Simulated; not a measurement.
**Single-point calculation, with input and output: WO2**

- system: WO2 (P4₂/mnm, 6 atoms in the cell)
- method: DFT PBE, scalar-relativistic, plane waves, PAW, PAW set soft_1, no spin polarisation

The structure derives from an entry of the Crystallography Open Database. Figures and captions count atoms from 1; the log counts them from 0 in places.

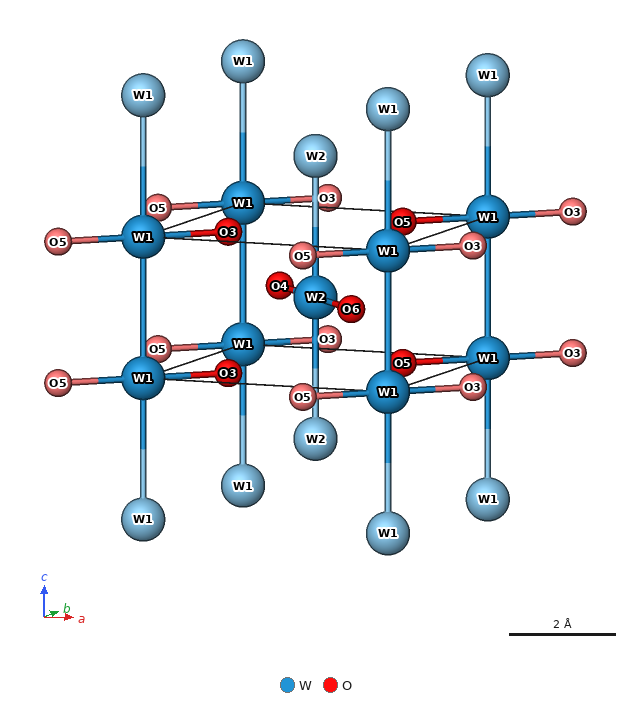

The input geometry (ball-and-stick view of the cell of the calculation, seen slightly off an axis; neighbours outside the cell are drawn fainter; atoms are numbered from 1 in the order of the input).

**Input**
```yaml
crystal:
  lattice:
    - [4.9976300697, 0.0, 0.0]
    - [0.0, 4.9976300697, 0.0]
    - [0.0, 0.0, 2.6996374828]
  atoms:
    - { symbol: W, position: [0.0, 0.0, 0.0] }
    - { symbol: W, position: [0.5, 0.5, 0.5] }
    - { symbol: O, position: [0.246760104, 0.246760104, 0.0] }
    - { symbol: O, position: [0.253239896, 0.746760104, 0.5] }
    - { symbol: O, position: [0.753239896, 0.753239896, 0.0] }
    - { symbol: O, position: [0.746760104, 0.253239896, 0.5] }
basis:
  ecutwfc: 520.0
kpoints:
  mp_grid: { grid: [8, 8, 14] }
hamiltonian:
  xc: pbe
  pseudopotentials: { kind: paw, paw: { folder: soft_1 } }
scf:
  occupations: { method: gaussian, width: 0.15 }
output:
  forces: true
  stress: true
  eigenvalues: true
  write_density: true
  write_potential: true
  elf: true
  volumetric_format: npy
```

Command:
```bash
dft run input.yaml --threads 4 --pin off --max-ram 8192MiB --backend cpu --events-out ev --progress --plain --runs-dir out
```

**Output**
```
Engine: dft, aarch64-unknown-linux-gnu
Pseudopotentials: kind: paw
Pseudopotential: W, paw, valence charge 14, recommended cutoff 420 eV (normal), [file]
Pseudopotential: O, paw, valence charge 6, recommended cutoff 420 eV (normal), [file]
Functional definition: PBE
  parameter kappa = 0.804
  parameter beta = 0.06672455060314922
  exchange = pbe_x(kappa = kappa, mu = beta*pi^2/3)
  correlation = pbe_c(beta = beta)
Crystal: 6 atoms, lattice volume = 67.427 Å³
Basis set: ecut = 520 eV, 1799 PW (Γ), exchange–correlation on 80×80×48 points (8 copies of the dense FFT grid, shifted against one another)
Bands: 32, of which v1, the nominal top of the filled ones, is band 26 counted from 1 (25 counted from 0)
Symmetry: 16 space group operations
Space group: P42/mnm (ITA 136), of the structure as read, at distance tolerance 4.1e-5 Å
k-points: 120 of 896
Non-local potential: W, projectors of the file, l = 0: 3, l = 1: 2, l = 2: 2, l = 3: 1
Non-local potential: O, projectors of the file, l = 0: 2, l = 1: 2, l = 2: 1
PAW form: soft (Blöchl's): semilocal exchange-correlation on the pseudo side does not see the compensation charge
PAW one-centre angular grid: W, 590 points (default); XC on 64 Gauss nodes
PAW one-centre angular grid: O, 110 points (default); XC on 64 Gauss nodes
Initial density: superposition of atomic densities (chi_scale 0.1, normalization cell, long waves kept (reshape's long-wave potential 0.00 eV rms))
Initial wavefunctions: pseudopotential atomic-orbital guess
Functional: x = pbe(κ = 0.804, μ = 0.2195149727645171), c = pbe(β = 0.06672455060314922)
SCF iter   1: F=—  HF=-23040.586189 eV  |F-HF|=—  |Δ(HF+E_count)|=         —  Δρ=1.02e-1  dr2=5.35e0  ethr=3.10e-3  ⟨swp⟩=5.5  Hψ=15763  notcnv=0
preconditioner: auto → Kerker (q_TF=auto, 2.613 Å⁻¹)  [metal: Δε(μ)=0.013 eV  Ē_g=11.556 eV  σ=0.150 eV  W_gap=0.05  n_scr=14 (ndim 8)  ℏωp=27.1 eV  f_vac=0.000  D(μ)=1.68/eV (n_scr^D=8)]
SCF iter   2: F=—  HF=-23039.596831 eV  |F-HF|=—  |Δ(HF+E_count)|=   9.89e-1  Δρ=4.84e-2  dr2=1.24e0  ethr=3.10e-3  ⟨swp⟩=2.1  Hψ=7111  notcnv=0  defer=140
SCF iter   3: F=—  HF=-23039.339968 eV  |F-HF|=—  |Δ(HF+E_count)|=   2.57e-1  Δρ=1.10e-2  dr2=9.17e-2  ethr=2.38e-3  ⟨swp⟩=2.1  Hψ=6158  notcnv=0  defer=140
SCF iter   4: F=—  HF=-23039.343301 eV  |F-HF|=—  |Δ(HF+E_count)|=   3.33e-3  Δρ=3.09e-3  dr2=1.37e-2  ethr=1.76e-4  ⟨swp⟩=2.1  Hψ=6306  notcnv=0  defer=134
SCF iter   5: F=—  HF=-23039.347387 eV  |F-HF|=—  |Δ(HF+E_count)|=   4.09e-3  Δρ=9.39e-4  dr2=7.92e-4  ethr=2.63e-5  ⟨swp⟩=2.1  Hψ=5272  notcnv=0  defer=134
SCF iter   6: F=—  HF=-23039.347956 eV  |F-HF|=—  |Δ(HF+E_count)|=   5.69e-4  Δρ=1.70e-4  dr2=1.41e-5  ethr=1.52e-6  ⟨swp⟩=2.0  Hψ=5589  notcnv=0  defer=127
SCF iter   7: F=—  HF=-23039.348027 eV  |F-HF|=—  |Δ(HF+E_count)|=   7.11e-5  Δρ=3.81e-5  dr2=9.07e-7  ethr=2.71e-8  ⟨swp⟩=2.0  Hψ=5862  notcnv=0  defer=127
SCF iter   8: F=-23039.348028 eV  HF=-23039.348028 eV  |F-HF|=1.95e-8  |Δ(HF+E_count)|=   1.40e-6  Δρ=6.82e-6  dr2=2.39e-8  ethr=1.92e-10  ⟨swp⟩=13.2  Hψ=28578  notcnv=0
SCF 1 converged in 8 iterations: F = -23039.348028 eV  dr2 = 2.39e-8
  greatest PAW one-centre occupation: 0.999 electrons in one spin orbital (limit 2), on the W atom at site 1 (counted from 0), in its partial waves of l = 0
```

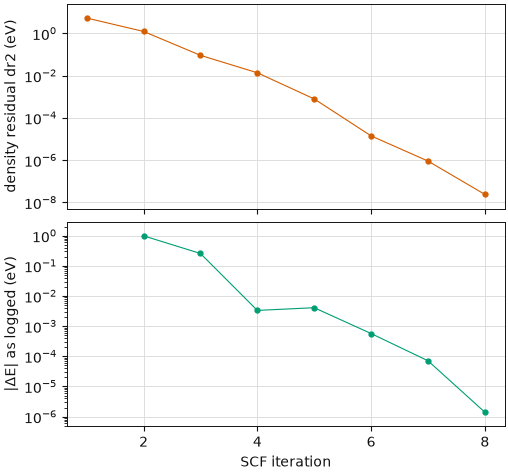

Convergence of the self-consistent field: density residual dr2 and size of the energy change against the SCF iteration. The residual falls at every step.

```
SCF converged after 8 iterations
Free energy (F): -23039.348028 eV
Harris-Foulkes:  -23039.348028 eV  (|F-HF|=1.95e-8)
Internal energy: -23039.326842 eV  (E = F + TS)
E sigma→0 (E₀):  -23039.337435 eV
Entropy (-TS):   -0.021186 eV (-3.531 meV/atom)
Fermi energy:    14.646883 eV
--- Per-component energies (eV) ---
  E_band       = -359.621935
  E_kinetic    = 1525.906065
  E_local      = -3085.114008  (includes V_loc(G=0)·N_el)
  E_nonlocal   = 162.811615
  E_hartree    = 1181.563955
  E_xc         = -820.246071
  E_vxc        = -826.011012  (∫ρ·V_xc dr)
  E_paw        = -17808.845822  (= ΣΔE_a)
  E_vpaw       = -500.344297  (= ΣTr[D̂ρ^β])
  E_aug_tail   = 0.000948  (compensation charges beyond the density's cutoff)
  E_ewald      = -4195.403524
  E_smearing   = -0.021186  (= −TS)
  E_closure    = -0.000000  (closes the sum)
  Σ components = -23039.348028   (vs F -23039.348028, Δ=0.00e0)
--- Forces (eV/Å), atoms counted from 1 ---
  atom   1  W      0.00000000    -0.00000000     0.00000000
  atom   2  W      0.00000000     0.00000000     0.00000000
  atom   3  O      5.89206796     5.89206796     0.00000000
  atom   4  O     -5.89206796     5.89206796     0.00000000
  atom   5  O     -5.89206796    -5.89206796     0.00000000
  atom   6  O      5.89206796    -5.89206796     0.00000000
  max |Σ_I F_I| component: 8.88e-16 eV/Å
--- Stress (GPa, compression-positive) ---
       45.185449       0.000000       0.000000
        0.000000      45.185449       0.000000
        0.000000       0.000000      -0.719183
  P = ⅓ Tr σ = 29.8839 GPa (298.839 kbar)
--- Band table (eV; the first three rows and the last of 120) ---
  k-point 0: bands = ["-61.2230", "-61.2205", "-26.2219", "-26.2219", "-25.5501", "-25.5501", "-24.7571", "-24.7367", "-7.5066", "-6.6790", "-5.1041", "-5.1041", "4.4466", "4.7250", "5.2876", "8.6271", "8.6271", "8.8260", "8.8260", "9.9749", "10.1122", "10.1532", "10.2901", "10.2901", "10.7028", "10.8050", "14.3113", "15.4512", "15.4512", "16.7896", "17.0471", "18.1641"]
  k-point 1: bands = ["-61.2195", "-61.2170", "-26.2161", "-26.2161", "-25.5434", "-25.5434", "-24.8101", "-24.7905", "-7.4614", "-6.6542", "-5.0969", "-5.0969", "4.5137", "4.8210", "5.3526", "8.3452", "8.3452", "8.9446", "8.9446", "9.5696", "10.1115", "10.2215", "10.2215", "10.5409", "10.5485", "10.9562", "14.3664", "15.3886", "15.3886", "16.8567", "17.2581", "18.1325"]
  k-point 2: bands = ["-61.2098", "-61.2075", "-26.2000", "-26.2000", "-25.5249", "-25.5249", "-24.9566", "-24.9394", "-7.3329", "-6.5851", "-5.0769", "-5.0769", "4.6925", "5.0765", "5.5451", "7.8569", "7.8569", "8.9713", "8.9806", "8.9806", "9.9582", "9.9826", "10.0356", "10.0356", "11.3187", "11.6109", "14.5288", "15.2733", "15.2733", "17.0081", "17.7899", "18.0351"]
  k-point 119: bands = ["-61.1518", "-61.1518", "-26.1050", "-26.1050", "-25.7596", "-25.7596", "-25.4149", "-25.4149", "-6.2966", "-6.2966", "-5.0198", "-5.0198", "5.6645", "5.6645", "5.9657", "5.9657", "6.8746", "6.8746", "7.7692", "7.7692", "8.4979", "8.4979", "10.1533", "10.1533", "14.6177", "14.6177", "16.0315", "16.0315", "16.9620", "16.9620", "17.1005", "17.1005"]
```

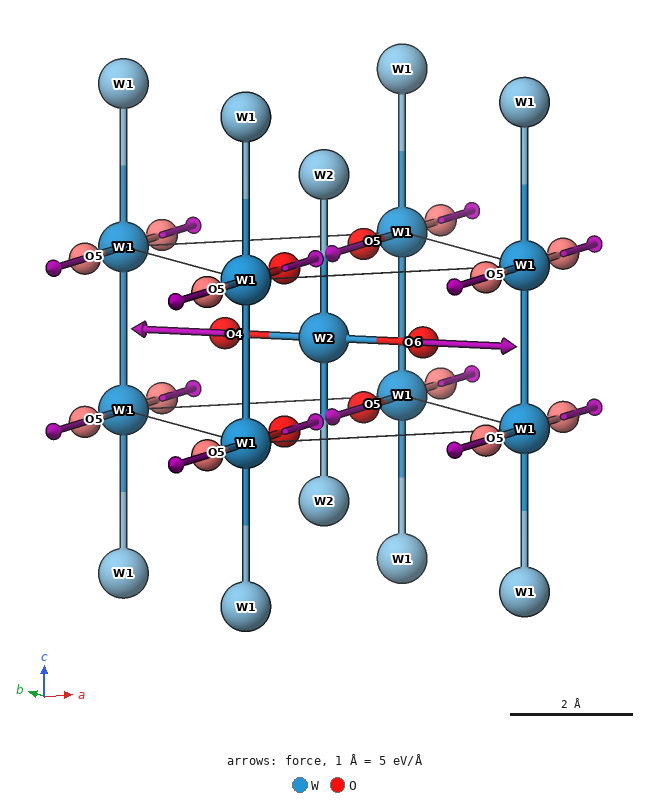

Forces on the atoms as pink arrows (ball-and-stick view of the cell of the calculation, seen slightly off an axis; neighbours outside the cell are drawn fainter; atoms are numbered from 1 in the order of the input). The largest act on all 4 O atoms (8.33 eV/Å). The geometry is not a stationary point of this energy.

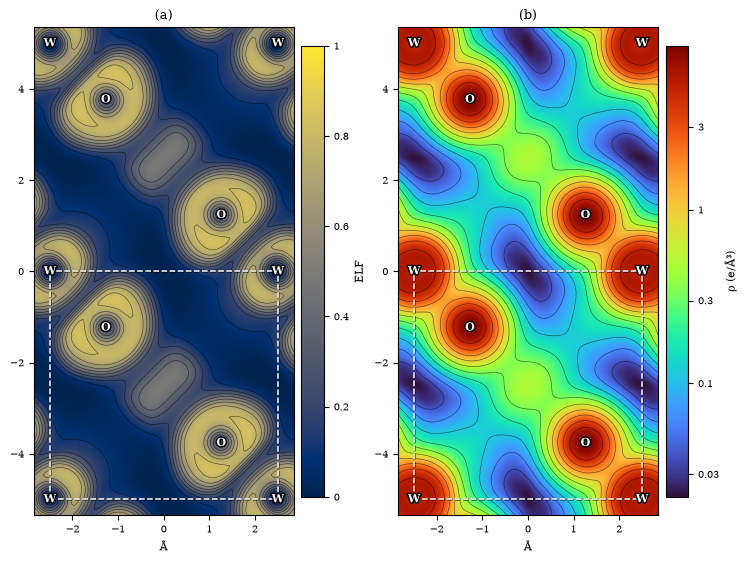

(a) electron localisation function; (b) valence pseudo-density on the (001) plane of the conventional cell. The section cuts through W and O sites. W–O (1.74 Å): ρ is about 1.6 e/Å³ halfway; the ELF peaks at about 0.80 in the valence shell of O, 0.5 Å from its nucleus, and drops to about 0.25 between the two atoms; a polar contact without a shared pair, in a metal. Away from the nuclei the density in this plane falls to 0.02 e/Å³ at its lowest. The strong features right at W lie inside the PAW spheres (semicore, d or f shells) and say nothing about bonding. The fields are those of the smooth PAW valence density.

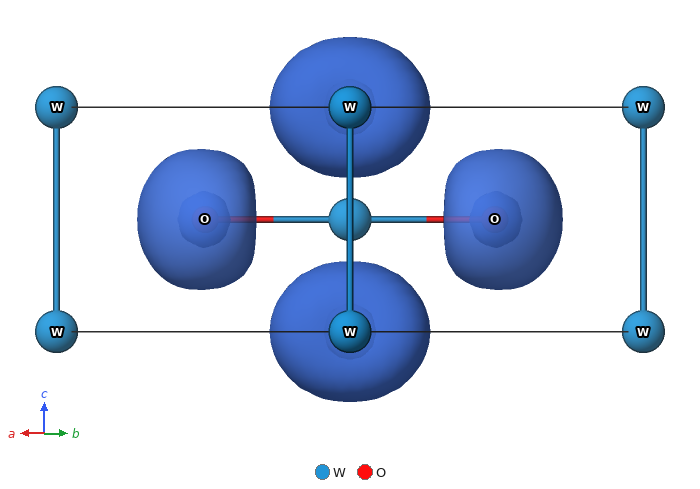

Isosurface of the electron localisation function at 0.65 (blue), seen along [110]. Only the valence region is drawn (cores and ρ < 0.01 e/Å³ removed). Sticks mark near contacts. The outline is the cell set on symmetry axes. Values along the shortest contacts: W–O (1.74 Å): the ELF peaks at about 0.80 in the valence shell of O, 0.5 Å from its nucleus, and drops to about 0.25 between the two atoms (no shared pair; the contact is polar). W–W (2.70 Å): the ELF is about 0.50 at the midpoint; no shared electron pair.

**Results in brief**

- outcome: converged
- space group (tolerance 0.01 Å): P4₂/mnm (136)
- electrons treated: 52
- free energy: −23039.3480 eV
- Fermi energy: 14.647 eV
- gap on the k-point mesh: none (metallic)
- pressure: 29.88 GPa
- largest force (length of the vector): 8.333 eV/Å
- hardware: 4 threads of Arm Neoverse N1, 98 GiB of memory available, shared host
- wall time: 13 s (CPU time 50 s)
- peak memory: 0.55 GiB

Spin–orbit coupling is left out, which matters for W.
